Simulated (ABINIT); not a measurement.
# Positron calculation, with input and output: SnS$_{2}$ (part 1 of 2)

SnS$_{2}$ (P-3m1, 3 atoms in the cell), computed with Kohn-Sham DFT of a periodic cell, PBE, JTH PAW PBE v2.0, no spin polarisation (ABINIT 10.8.3).

The structure derives from an entry of the Crystallography Open Database.

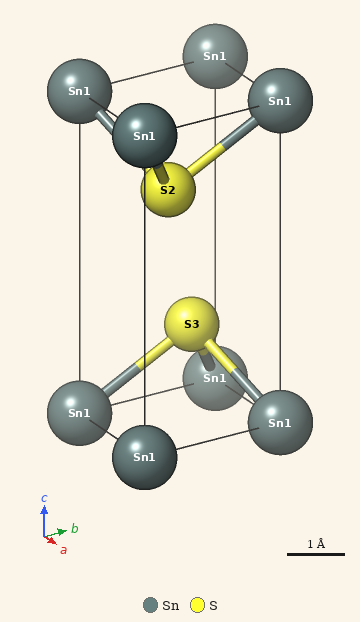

*The structure (ball-and-stick view of the cell of the calculation, seen slightly off an axis; atoms are numbered from 1 in the order of the input).*

Near neighbours in the crystal (not all of them lie inside the picture): Sn has 6 S at 2.56 Å; S has 3 Sn at 2.56 Å.

### Results in brief

```csv
quantity,value
outcome,converged
space group (tolerance 0.01 Å),P-3m1 (164)
electrons treated,26
free energy,−2459.8337 eV
positron lifetime (one of the program's estimates),274.9 ps
Fermi energy,5.310 eV
gap on the k-point mesh,1.47 eV
pressure,4.26 GPa
largest force (length of the vector),0.247 eV/Å
hardware,"1 thread of Arm Neoverse V1, 24 GiB of memory available, shared host"
```

Points of doubt noted for this run: PAW basis incomplete for positron.

### Input file
```
# Datasets
ndtset 2

# Pseudopotentials
pp_dirpath "./"
pseudos "Sn.GGA_PBE-JTH.xml, S.GGA_PBE-JTH.xml"

# Structure
acell 3.639 3.639 5.868 Angstrom
rprim
     1.0000000000     0.0000000000     0.0000000000
    -0.5000000000     0.8660254038     0.0000000000
     0.0000000000     0.0000000000     1.0000000000
ntypat 2
znucl 50 16
natom 3
typat 1 2 2
xred
            0.0            0.0            0.0
            2/3            1/3            3/4
            1/3            2/3            1/4

# Plane-wave basis
ecut 408.170794 eV
pawecutdg 30.0

# Exchange and correlation
ixc 11

# SCF cycle
nstep 80

# Output
iomode 3
prteig 0
prtebands 0
prtwf 0

# Dataset 1: electrons
kptopt1 1
ngkpt1 6 6 4
nshiftk1 1
shiftk1 0.0 0.0 0.0
nband1 17
occopt1 3
tsmear1 0.00183747
tolvrs1 1.0e-10
prtden1 1

# Dataset 2: positron in the electrons' density
positron2 1
ixcpositron2 3
getden2 1
kptopt2 0
nkpt2 1
kpt2 0.0 0.0 0.0
nband2 1
occopt2 2
occ2 1.0
posocc2 1.0
toldfe2 1.0e-9
optforces2 0
optstress2 0
prtden2 0
```

Launched with:
```bash
abinit run.abi > log 2>&1
```

### Output
```
.Version 10.8.3 of ABINIT
 DATASET    1 : space group P-3 m 1 (#164); Bravais hP (primitive hexag.)
================================================================================
 Values of the parameters that define the memory need for DATASET  1.
     intxc =       0    ionmov =       0      iscf =      17    lmnmax =      18
     lnmax =       6     mgfft =      40  mpssoang =       3    mqgrid =    3001
     natom =       3  nloc_mem =       2    nspden =       1   nspinor =       1
    nsppol =       1      nsym =      12    n1xccc =       1    ntypat =       2
    occopt =       3   xclevel =       2
       mpw =        1290          nfft =       23040          nkpt =          24
 PAW method is used; the additional fine FFT grid is defined by:
   mgfftf=        60    nfftf =     77760
================================================================================
================================================================================

 DATASET    2 : space group P-3 m 1 (#164); Bravais hP (primitive hexag.)
================================================================================
 Values of the parameters that define the memory need for DATASET  2.
     intxc =       0    ionmov =       0      iscf =      17    lmnmax =      18
     lnmax =       6     mgfft =      40  mpssoang =       3    mqgrid =    3001
     natom =       3  nloc_mem =       2    nspden =       1   nspinor =       1
    nsppol =       1      nsym =      12    n1xccc =       1    ntypat =       2
    occopt =       2   xclevel =       2
       mpw =         619          nfft =       23040          nkpt =           1
 PAW method is used; the additional fine FFT grid is defined by:
   mgfftf=        60    nfftf =     77760
================================================================================
================================================================================

--------------------------------------------------------------------------------
------------- Echo of variables that govern the present computation ------------
--------------------------------------------------------------------------------
 -outvars: echo values of preprocessed input variables --------
            acell      6.8767133722E+00  6.8767133722E+00  1.1088912907E+01 Bohr
              amu      1.18710000E+02  3.20660000E+01
             ecut      1.50000000E+01 Hartree
           getden1          0
           getden2          1
              ixc          11
      ixcpositron1          1
      ixcpositron2          3
           jdtset        1    2
           kptopt1          1
           kptopt2          0
         kptrlatt        6    0    0      0    6    0      0    0    4
          kptrlen1     4.12602802E+01
          kptrlen2     3.00000000E+01
            natom           3
            nband1         17
            nband2          1
           ndtset           2
            ngfft          24      24      40
          ngfftdg          36      36      60
             nkpt1         24
             nkpt2          1
            nstep          80
             nsym          12
           ntypat           2
           occopt1          3
           occopt2          2
        optforces1          2
        optforces2          0
        optstress1          1
        optstress2          0
        pawecutdg      3.00000000E+01 Hartree
         positron1          0
         positron2          1
           prtden1          1
           prtden2          0
        prtebands           0
           prteig           0
            prtwf           0
            rprim      1.0000000000E+00  0.0000000000E+00  0.0000000000E+00
                      -5.0000000000E-01  8.6602540380E-01  0.0000000000E+00
                       0.0000000000E+00  0.0000000000E+00  1.0000000000E+00
           shiftk1     0.00000000E+00  0.00000000E+00  0.00000000E+00
           shiftk2     5.00000000E-01  5.00000000E-01  5.00000000E-01
          spgroup         164
           toldfe1     0.00000000E+00 Hartree
           toldfe2     1.00000000E-09 Hartree
           tolvrs1     1.00000000E-10
           tolvrs2     0.00000000E+00
           tsmear1     1.83747000E-03 Hartree
           tsmear2     1.00000000E-02 Hartree
            typat      1  2  2
           useylm           1
           xangst      0.0000000000E+00  0.0000000000E+00  0.0000000000E+00
                       1.8195000000E+00  1.0504888148E+00  4.4010000000E+00
                       1.0167324292E-16  2.1009776296E+00  1.4670000000E+00
            xcart      0.0000000000E+00  0.0000000000E+00  0.0000000000E+00
                       3.4383566861E+00  1.9851361583E+00  8.3166846801E+00
                       1.9213458344E-16  3.9702723166E+00  2.7722282267E+00
             xred      0.0000000000E+00  0.0000000000E+00  0.0000000000E+00
                       6.6666666667E-01  3.3333333333E-01  7.5000000000E-01
                       3.3333333333E-01  6.6666666667E-01  2.5000000000E-01
            znucl       50.00000   16.00000

================================================================================

 chkinp: Checking input parameters for consistency, jdtset=   1.

 chkinp: Checking input parameters for consistency, jdtset=   2.

================================================================================
== DATASET  1 ==================================================================

--- !DatasetInfo
iteration_state: {dtset: 1, }
dimensions: {natom: 3, nkpt: 24, mband: 17, nsppol: 1, nspinor: 1, nspden: 1, mpw: 1290, }
cutoff_energies: {ecut:  15.0, pawecutdg:  30.0, }
electrons: {nelect:   2.60000000E+01, charge:   0.00000000E+00, occopt:   3.00000000E+00, tsmear:   1.83747000E-03, }
meta: {optdriver: 0, ionmov: 0, optcell: 0, iscf: 17, paral_kgb: 0, }
...

 Exchange-correlation functional for the present dataset will be:
  GGA: Perdew-Burke-Ernzerhof functional - ixc=11
  J.P.Perdew, K.Burke, M.Ernzerhof, PRL 77, 3865 (1996)

 Real(R)+Recip(G) space primitive vectors, cartesian coordinates (Bohr,Bohr^-1):
 R(1)=  6.8767134  0.0000000  0.0000000  G(1)=  0.1454183  0.0839573  0.0000000
 R(2)= -3.4383567  5.9554085  0.0000000  G(2)=  0.0000000  0.1679146  0.0000000
 R(3)=  0.0000000  0.0000000 11.0889129  G(3)=  0.0000000  0.0000000  0.0901802
 Unit cell volume ucvol=  4.5413131E+02 bohr^3
 Angles (23,13,12)=  9.00000000E+01  9.00000000E+01  1.20000000E+02 degrees

 Coarse grid specifications (used for wave-functions):

 getcut: wavevector=  0.0000  0.0000  0.0000  ngfft=  24  24  40
         ecut(hartree)=     15.000   => boxcut(ratio)=   2.00179

 Fine grid specifications (used for densities):

 getcut: wavevector=  0.0000  0.0000  0.0000  ngfft=  36  36  60
         ecut(hartree)=     30.000   => boxcut(ratio)=   2.12322

--- Pseudopotential description ------------------------------------------------
- pspini: atom type   1  psp file is ./Sn.GGA_PBE-JTH.xml
 Pseudopotential format is: paw10
 basis_size (lnmax)=  6 (lmn_size= 18), orbitals=   0   0   1   1   2   2
 Spheres core radius: rc_sph= 2.51086398
 Shapefunction is BESSEL type: shapef(r,l)=aa(1,l)*jl(q(1,l)*r)+aa(2,l)*jl(q(2,l)*r)
 Radius for shape functions =  1.40702157
 Compensation charge density is not taken into account in XC energy/potential

- pspini: atom type   2  psp file is ./S.GGA_PBE-JTH.xml
 Pseudopotential format is: paw10
 basis_size (lnmax)=  4 (lmn_size=  8), orbitals=   0   0   1   1
 Spheres core radius: rc_sph= 1.90380259
 Shapefunction is SIN type: shapef(r)=[sin(pi*r/rshp)/(pi*r/rshp)]**2
 Radius for shape functions =  1.40128485
 Compensation charge density is not taken into account in XC energy/potential

   8.36965218E+02                                ecore*ucvol(ha*bohr**3)
--------------------------------------------------------------------------------

================================================================================

--- !BeginCycle
iteration_state: {dtset: 1, }
solver: {iscf: 17, nstep: 80, nline: 4, wfoptalg: 10, }
tolerances: {tolvrs: 1.00E-10, }
...

     iter   Etot(hartree)      deltaE(h)  residm     nres2
 ETOT  1  -90.340456684040    -9.034E+01 2.223E-01 2.647E+00
 ETOT  2  -90.397753746362    -5.730E-02 1.730E-02 5.180E-01
 ETOT  3  -90.397098542825     6.552E-04 9.983E-03 2.214E-02
 ETOT  4  -90.397190273424    -9.173E-05 7.675E-03 3.071E-03
 ETOT  5  -90.397218728155    -2.845E-05 8.039E-03 1.004E-04
 ETOT  6  -90.397221157192    -2.429E-06 1.523E-03 2.539E-05
 ETOT  7  -90.397222174804    -1.018E-06 2.784E-03 1.262E-06
 ETOT  8  -90.397222215364    -4.056E-08 4.692E-04 2.952E-07
 ETOT  9  -90.397222225418    -1.005E-08 5.555E-04 4.395E-08
 ETOT 10  -90.397222226450    -1.032E-09 1.259E-04 5.172E-09
 ETOT 11  -90.397222226594    -1.442E-10 1.895E-04 1.203E-09
 ETOT 12  -90.397222226631    -3.618E-11 9.565E-05 5.404E-11

 At SCF step   12       nres2   =  5.40E-11 < tolvrs=  1.00E-10 =>converged.

 Cartesian components of stress tensor (hartree/bohr^3)
  sigma(1 1)= -1.51383889E-04  sigma(3 2)=  0.00000000E+00
  sigma(2 2)= -1.51383889E-04  sigma(3 1)=  0.00000000E+00
  sigma(3 3)= -1.31897814E-04  sigma(2 1)=  0.00000000E+00

--- !ResultsGS
iteration_state: {dtset: 1, }
comment   : Summary of ground state results
lattice_vectors:
- [  6.8767134,   0.0000000,   0.0000000, ]
- [ -3.4383567,   5.9554085,   0.0000000, ]
- [  0.0000000,   0.0000000,  11.0889129, ]
lattice_lengths: [   6.87671,    6.87671,   11.08891, ]
lattice_angles: [ 90.000,  90.000, 120.000, ] # degrees, (23, 13, 12)
lattice_volume:   4.5413131E+02
convergence: {deltae: -3.618E-11, res2:  5.404E-11, residm:  9.565E-05, diffor: null, }
etotal    :  -9.03972222E+01
entropy   :   0.00000000E+00
fermie    :   1.95135023E-01
cartesian_stress_tensor: # hartree/bohr^3
- [ -1.51383889E-04,   0.00000000E+00,   0.00000000E+00, ]
- [  0.00000000E+00,  -1.51383889E-04,   0.00000000E+00, ]
- [  0.00000000E+00,   0.00000000E+00,  -1.31897814E-04, ]
pressure_GPa:   4.2628E+00
xred      :
- [  0.0000E+00,   0.0000E+00,   0.0000E+00, Sn]
- [  6.6667E-01,   3.3333E-01,   7.5000E-01,  S]
- [  3.3333E-01,   6.6667E-01,   2.5000E-01,  S]
cartesian_forces: # hartree/bohr
- [ -0.00000000E+00,  -1.20569182E-28,  -0.00000000E+00, ]
- [ -0.00000000E+00,   6.02845908E-29,  -4.80977996E-03, ]
- [ -0.00000000E+00,   6.02845908E-29,   4.80977996E-03, ]
force_length_stats: {min:   1.20569182E-28, max:   4.80977996E-03, mean:   3.20651997E-03, }
...

 Integrated electronic density in atomic spheres:
 ------------------------------------------------
 Atom  Sphere_radius  Integrated_density
    1        2.51086         11.93211010
    2        1.90380          3.57271503
    3        1.90380          3.57271503

================================================================================

 ----iterations are completed or convergence reached----

 Mean square residual over all n,k,spin=   11.409E-07; max=  95.652E-06
 reduced coordinates (array xred) for    3 atoms
       0.000000000000      0.000000000000      0.000000000000
       0.666666666667      0.333333333333      0.750000000000
       0.333333333333      0.666666666667      0.250000000000
 rms dE/dt=  2.5142E-02; max dE/dt=  5.3335E-02; dE/dt below (all hartree)
    1       0.000000000000      0.000000000000      0.000000000000
    2       0.000000000000     -0.000000000000      0.053335231023
    3       0.000000000000     -0.000000000000     -0.053335231023

 cartesian coordinates (angstrom) at end:
    1      0.00000000000000     0.00000000000000     0.00000000000000
    2      1.81950000000000     1.05048881480940     4.40100000000000
    3      0.00000000000000     2.10097762961880     1.46700000000000

 cartesian forces (hartree/bohr) at end:
    1     -0.00000000000000    -0.00000000000000    -0.00000000000000
    2     -0.00000000000000     0.00000000000000    -0.00480977995505
    3     -0.00000000000000     0.00000000000000     0.00480977995505
 frms,max,avg= 2.2673520E-03 4.8097800E-03   0.000E+00  0.000E+00  0.000E+00 h/b
```
